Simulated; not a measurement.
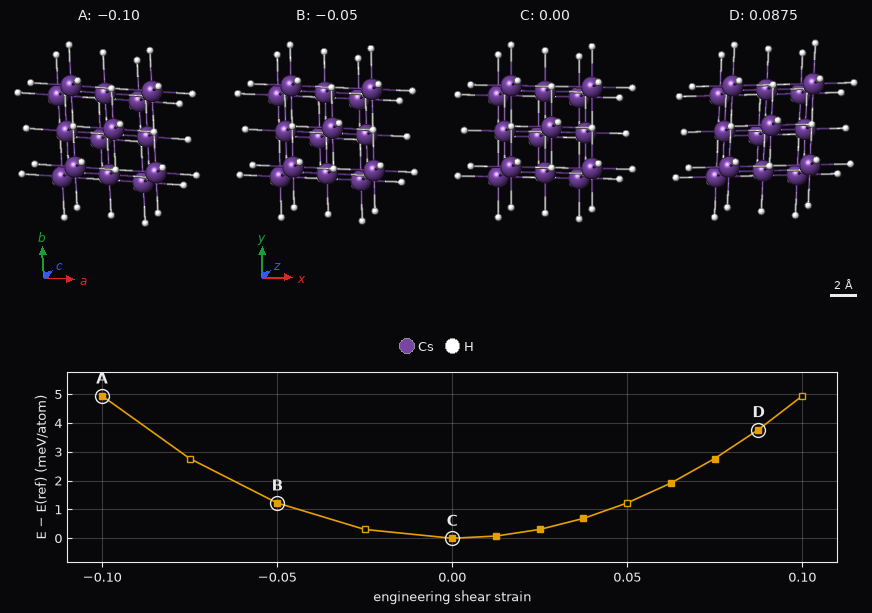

A crystal of CsH (Fm-3m): the cell is strained in shear in the xy plane, with the atoms kept at their fractional coordinates. x, y and z are the Cartesian axes of the input. The lettered frames are marked on the plot. Hollow markers are points alike by symmetry, not computed again. A ball-and-stick model of the conventional cell (4 times the calculation's cell), seen along the c axis, with a slight tilt. Lengths and directions refer to the drawn axes.

Method: DFT LDA, scalar-relativistic, plane waves, PAW. (plane-wave cutoff 420 eV; k-point mesh 8 × 8 × 8; occupations gaussian; smearing width 0.05 eV; no spin polarisation). Energies (free energies at the smearing named) are counted from the cell as listed in its source, which wasn't relaxed.

Question: Read off the main features of the energy profile.

Answer: Of the computed points the lowest is at the strain 0.00, 0.00 meV/atom. The end points stand at 4.94 meV/atom (−0.10) and 4.94 meV/atom (0.10). The unrelaxed reference is under a pressure of −1.3 GPa. The distortion takes the space group from Fm-3m to Immm. At the strain −0.10 the cell of the drawing goes a 6.376 → 6.384 Å, b 6.376 → 6.384 Å, γ 90.0° → 95.7°.

Timing: 9 of the runs behind this (LDA single point; inputs of 2 atoms) took 1.5 to 5.2 s of wall time each (median 3.8 s), on one thread of Arm Neoverse V1. Launch command: `dft run input.yaml --threads 1 --pin off --max-ram 2560MiB --backend cpu --events-out ev --progress --plain --runs-dir out`. The hosts were shared with other jobs. The program was a development build.
